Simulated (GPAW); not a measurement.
ZrN

Input file:

```
from ase.dft.bandgap import bandgap
from ase.io import read, write
from ase.units import Bohr
from gpaw import GPAW, PW
from gpaw.elf import elf_from_dft_calculation

atoms = read('ZrN.xyz')

calc = GPAW(mode=PW(680),
            xc={'name': 'BEEF-vdW', 'backend': 'libvdwxc'},
            kpts={'size': (6, 6, 6), 'gamma': True},
            occupations={'name': 'fermi-dirac', 'width': 0.01},
            nbands=19,
            convergence={'density': 1e-05, 'energy': 1e-05},
            maxiter=150,
            txt='gpaw.txt')
atoms.calc = calc
energy = atoms.get_potential_energy()
forces = atoms.get_forces()
calc.write('gs.gpw')
write('result.traj', atoms)
print(f'Energy: {energy:.6f} eV')
print('Forces (eV/A):')
print(forces.round(4))
print('Fermi level:', round(calc.get_fermi_level(), 4), 'eV')
print(f'Gap: {bandgap(calc)[0]:.4f} eV, direct: {bandgap(calc, direct=True)[0]:.4f} eV')

# fields on the real-space grid
write('density.cube', atoms, data=calc.get_pseudo_density() * Bohr**3)
write('potential.cube', atoms, data=calc.get_electrostatic_potential())
write('elf.cube', atoms, data=elf_from_dft_calculation(calc).data)
```

Command:

```sh
OMP_NUM_THREADS=1 python run.py
```

Below, planes, directions and counts refer to the conventional cell (a = 4.60 Å, b = 4.60 Å, c = 4.60 Å, α = 90.00°, β = 90.00°, γ = 90.00°).

Space group Fm-3m.

Theory: GPAW 26.7.0, Kohn-Sham DFT of a periodic cell, BEEF-vdW, GPAW PAW data sets (gpaw-data 1.2.1).

In a PAW calculation such maps are meaningful between the atoms, not at the nuclei.

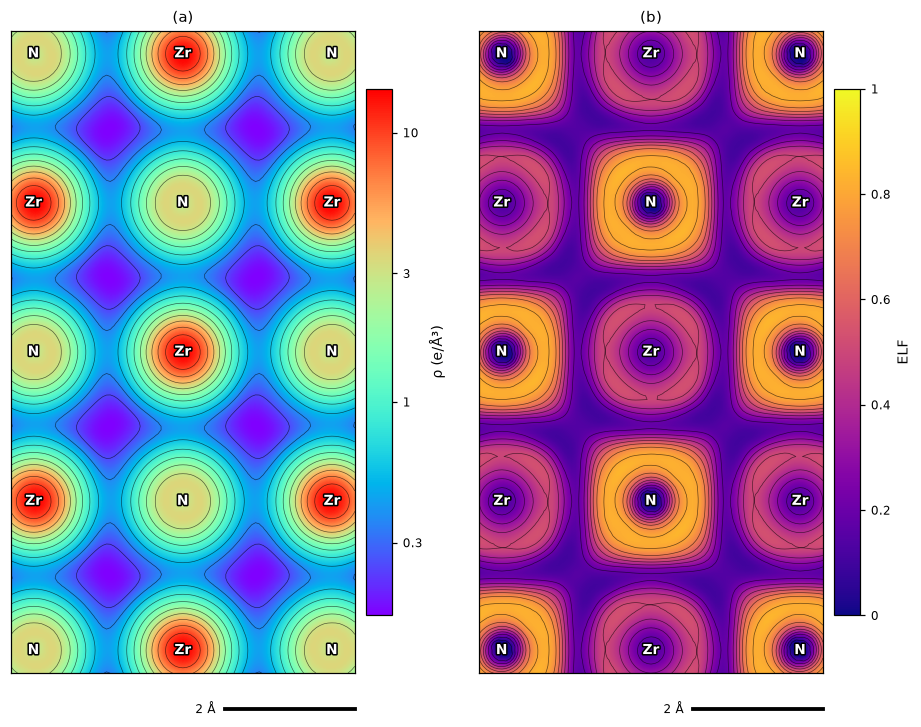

Figure 1. (a) valence electron density; (b) electron localisation function on the (010) plane of the conventional cell.

What do the fields say about this system?

Answer.
- The section cuts through Zr and N sites.
- Zr–N (2.30 Å): the density is about 0.44 e/Å³ at the midpoint; the ELF peaks at about 0.80 in the valence shell of N, 0.6 Å from its nucleus, and drops to about 0.20 between the two atoms: no localised pair shows between them.
- Between the atoms the lowest density in this plane is 0.16 e/Å³.
- The features right at Zr lie inside the PAW spheres, where the map follows smoothed inner orbitals and isn't to be read closely.

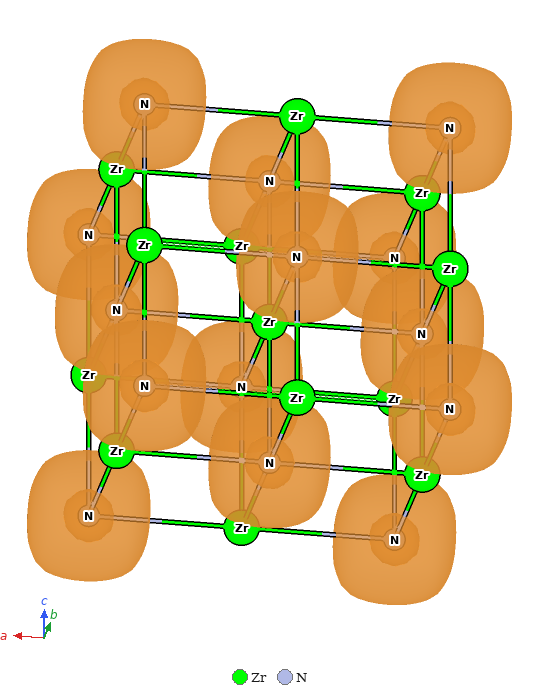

Figure 2. Isosurface of the ELF at 0.6 (orange), seen at an oblique angle. Core shells and regions of very low density are left out. Sticks mark near contacts.

Describe the localisation domains.

Answer. The surface consists of four regions wrapped around N (the valence shell of each), counted in one cell of 8 atoms. Regions shared between cells count once.

Cost: the GPAW run behind this (2 atoms in its input) took 7 s on one thread of AMD EPYC 7B13 (Zen 3). The host was shared with other jobs, which can slow a run.
